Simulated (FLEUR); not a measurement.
**A series of single points on AlNi**

System: AlNi (Pm-3m, 2 atoms in the cell).
Method: Kohn-Sham DFT of a periodic cell, LDA, all-electron, spin-polarised (FLEUR MaX-R8.1 (later development tree)).

The 5 runs differ only in the geometry, by an even scaling of the cell at fixed fractional positions. The structure derives from an entry of the Crystallography Open Database.

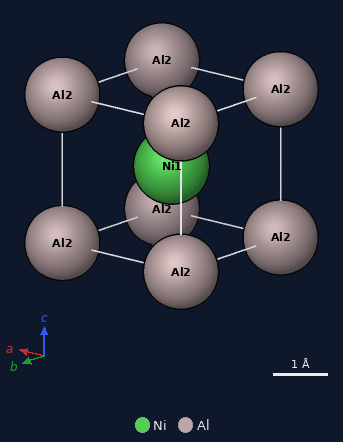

Figure 1. The structure of run 3 (spheres-only view of the cell of the calculation, seen at an oblique angle; atoms are numbered from 1 in the order of the input). An atom can appear more than once, as a periodic image.

### Input of run 3
```
<?xml version="1.0" encoding="UTF-8" standalone="no"?>
<fleurInput fleurInputVersion="0.39">
   <comment>
      AlNi                                                                                                
   </comment>
   <calculationSetup>
      <cutoffs Kmax="4.92" Gmax="15.3" GmaxXC="15.3" numbands="0"/>
      <scfLoop itmax="60" minDistance="0.00001" maxIterBroyd="15" imix="Anderson" alpha="0.05" precondParam="0.0" spinf="2.0" sdNocoIR="T"/>
      <coreElectrons ctail="T" frcor="F" kcrel="0" coretail_lmax="0"/>
      <xcFunctional name="vwn" relativisticCorrections="F"/>
      <magnetism jspins="2"/>
      <soc l_soc="F" theta="0.0" phi="0.0" spav="F"/>
      <expertModes spex="0" secvar="F"/>
      <geometryOptimization l_f="F" forcealpha="1.0" forcemix="BFGS" epsdisp="0.00001" epsforce="0.00001"/>
      <ldaU l_linMix="F" mixParam="0.05" spinf="1.0"/>
   </calculationSetup>
   <cell>
      <bzIntegration valenceElectrons="29.0" mode="hist" fermiSmearingEnergy="0.00183747">
         <kPointListSelection listName="default-1"/>
         <!-- k-points included here -->
         <xi:include xmlns:xi="http://www.w3.org/2001/XInclude" href="kpts.xml"> </xi:include>
      </bzIntegration>
      <!-- symmetry operations included here -->
      <xi:include xmlns:xi="http://www.w3.org/2001/XInclude" href="sym.xml"> </xi:include>
      <bulkLattice scale="1.0000000000">
         <bravaisMatrix>
            <row-1>    5.4443009649725989     0.0000000000000000     0.0000000000000000</row-1>
            <row-2>    0.0000000000000000     5.4443009649725989     0.0000000000000000</row-2>
            <row-3>    0.0000000000000000     0.0000000000000000     5.4443009649725989</row-3>
         </bravaisMatrix>
      </bulkLattice>
   </cell>
   <atomSpecies>
      <species name="Nickel (Ni1.001" element="Ni" atomicNumber="28">
         <mtSphere radius="2.25" gridPoints="767" logIncrement="0.016"/>
         <atomicCutoffs lmax="9" lnonsphr="9"/>
         <electronConfig flipSpins="F">
            <coreConfig>(1s1/2) (2s1/2) (2p1/2) (2p3/2)</coreConfig>
            <valenceConfig>(3s1/2) (3p1/2) (3p3/2) (4s1/2) (3d3/2) (3d5/2)</valenceConfig>
            <stateOccupation state="(3d3/2)" spinUp="1.6" spinDown="1.6"/>
            <stateOccupation state="(3d5/2)" spinUp="2.9005" spinDown="1.8995"/>
         </electronConfig>
         <energyParameters s="4" p="4" d="3" f="4"/>
         <lo type="SCLO" l="0" n="3" eDeriv="0"/>
         <lo type="SCLO" l="1" n="3" eDeriv="0"/>
         <lo type="SCLO" l="1" n="3" eDeriv="1"/>
         <lo type="SCLO" l="2" n="3" eDeriv="2"/>
         <lo type="SCLO" l="3" n="4" eDeriv="2"/>
      </species>
      <species name="Aluminum (Al)" element="Al" atomicNumber="13">
         <mtSphere radius="1.99" gridPoints="677" logIncrement="0.017"/>
         <atomicCutoffs lmax="8" lnonsphr="8"/>
         <electronConfig flipSpins="F">
            <coreConfig>(1s1/2)</coreConfig>
            <valenceConfig>(2s1/2) (2p1/2) (2p3/2) (3s1/2) (3p1/2) (3p3/2)</valenceConfig>
            <stateOccupation state="(3p1/2)" spinUp="0.166667" spinDown="0.166667"/>
            <stateOccupation state="(3p3/2)" spinUp="0.333333" spinDown="0.333333"/>
         </electronConfig>
         <energyParameters s="3" p="3" d="3" f="4"/>
         <lo type="SCLO" l="0" n="2" eDeriv="0"/>
         <lo type="SCLO" l="1" n="2" eDeriv="0"/>
         <lo type="SCLO" l="2" n="3" eDeriv="2"/>
         <lo type="SCLO" l="3" n="4" eDeriv="2"/>
      </species>
   </atomSpecies>
   <atomGroups>
      <atomGroup species="Nickel (Ni1.001">
         <relPos label="                   1">1.000/2.000 1.000/2.000 1.000/2.000</relPos>
         <force calculate="T" relaxXYZ="TTT"/>
      </atomGroup>
      <atomGroup species="Aluminum (Al)">
         <relPos label="                   2">.0000000000 .0000000000 .0000000000</relPos>
         <force calculate="T" relaxXYZ="TTT"/>
      </atomGroup>
   </atomGroups>
   <output dos="F" band="F" slice="F">
      <checks vchk="F" cdinf="F"/>
      <bandDOS minEnergy="-.5*Htr" maxEnergy="0.5*Htr" sigma="0.015" storeEVData="T"/>
      <vacuumDOS vacdos="F" integ="F" star="F" nstars="0" locx1="0.0" locy1="0.0" locx2="0.0" locy2="0.0" nstm="0" tworkf="0.0"/>
      <unfoldingBand unfoldBand="F" supercellX="1" supercellY="1" supercellZ="1"/>
      <plotting iplot="0" polar="F">
         <plot TwoD="T" vec1="  1.0  0.0  0.0" vec2="  0.0  1.0  0.0" vec3="  0.0  0.0  1.0" zero="  0.0  0.0  0.0" file="plot"/>
      </plotting>
      <chargeDensitySlicing numkpt="0" minEigenval="0.0" maxEigenval="0.0" nnne="0" pallst="F"/>
      <specialOutput eonly="F"/>
      <moessbauerParams electricFieldGradient="T" isomerShift="T" coreHyperfine="T" valenceHyperfine="T"/>
      <magneticCircularDichroism mcd="F" energyLo="-10.0" energyUp="0.0"/>
   </output>
  <!-- We include the file relax.xml here to enable relaxations (see documentation) -->
  <xi:include xmlns:xi="http://www.w3.org/2001/XInclude" href="relax.xml"> <xi:fallback/> </xi:include>
</fleurInput>
```

Command:
```bash
inpgen -f crystal.txt -profile fastHighL; fleur_MPI
```

Run 2 has the same physical settings and fractional positions; its lattice vectors (Å) are:
```
   2.842063    0.000000    0.000000
   0.000000    2.842063    0.000000
   0.000000    0.000000    2.842063
```

### Results, with one run withheld

```csv
run,volume per atom (Å³),"free energy per atom, from the lowest run given (meV)"
1,11.239,0.00
2,11.478,?
3,11.956,17.07
4,12.435,51.44
5,12.674,74.07
```

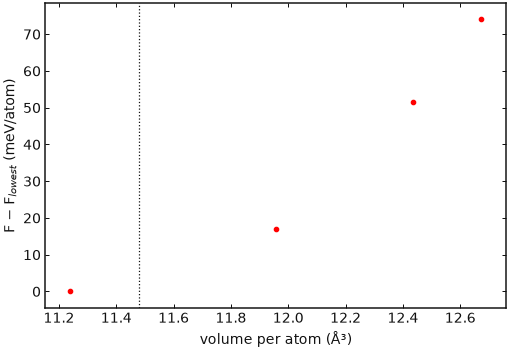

Figure 2. Free energy per atom of the runs given; the dotted line marks run 2.

Estimate the energy of run 2 from the others.

A quadratic polynomial in V^(−2/3) (the Birch–Murnaghan form), fitted to the 4 runs given, misses them by at most 0.03 meV per atom. With x = V^(−2/3) − 0.19021 Å⁻², it reads F = 22.821 − 5884 x + 3.7105e+05 x² (meV per atom). At run 2 it gives 0.46 meV per atom, and the run itself gives 0.37. The fit has its minimum at 11.338 Å³ per atom, where V d²F/dV² gives 183 GPa: the bulk modulus at this level, since symmetry fixes the shape and the positions.

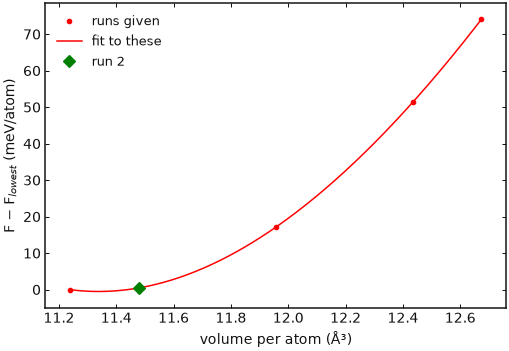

Figure 3. The fit and the withheld run.

### Output (run 2)
```
Welcome to FLEUR        (www.flapw.de)
      MaX-Release 8.1          (www.max-centre.eu)

 ========== k-point set info ==========
 Selected k-point list: default-1
 k-point list type: mesh
 9 x 9 x 9
 Number of k points: 35

 ------------Calculation Setup---------------------------
 Number of MPI-tasks      :            1
 Number of PE/node        :            1
 Number of OMP-threads    :            1
 Most efficient MPI parallelization for:
           1           5           7          35
 Additional eigenvalue parallelization possible
 Number of basis functions:          390
 Approximate size of matrices (H+S) per k-point:         0.002 GB
 --------------------------------------------------------

 Iteration:     1   Distance:      22.55002994 me/bohr^3

 Iteration:     2   Distance:      21.04529478 me/bohr^3

 Iteration:     3   Distance:      17.03100794 me/bohr^3

 Iteration:     4   Distance:       8.89197303 me/bohr^3

 Iteration:     5   Distance:       9.59157794 me/bohr^3

 Iteration:     6   Distance:      12.90372443 me/bohr^3

 Iteration:     7   Distance:       2.61848219 me/bohr^3

 Iteration:     8   Distance:       2.13014488 me/bohr^3

 Iteration:     9   Distance:       0.35218736 me/bohr^3

 Iteration:    10   Distance:       0.40624917 me/bohr^3

 Iteration:    11   Distance:       0.07636766 me/bohr^3

 Iteration:    12   Distance:       0.09992767 me/bohr^3

 Iteration:    13   Distance:       0.02107810 me/bohr^3

 Iteration:    14   Distance:       0.00479589 me/bohr^3

 Iteration:    15   Distance:       0.00120734 me/bohr^3

 Iteration:    16   Distance:       0.00115340 me/bohr^3

 Iteration:    17   Distance:       0.00098263 me/bohr^3

 Iteration:    18   Distance:       0.00016579 me/bohr^3

 Iteration:    19   Distance:       0.00002248 me/bohr^3

 Iteration:    20   Distance:       0.00000664 me/bohr^3

 ********************************************************************
 Run finished successfully
 Stop message:
   all done
 ********************************************************************
```

Run times: 5 timed runs behind this (LDA equation of state; inputs of 2 atoms) needed 77 s to 1.7 min of wall time each (median 93 s), on one thread of Intel Xeon at 2.7 GHz. The hosts were shared, so the times are rough.
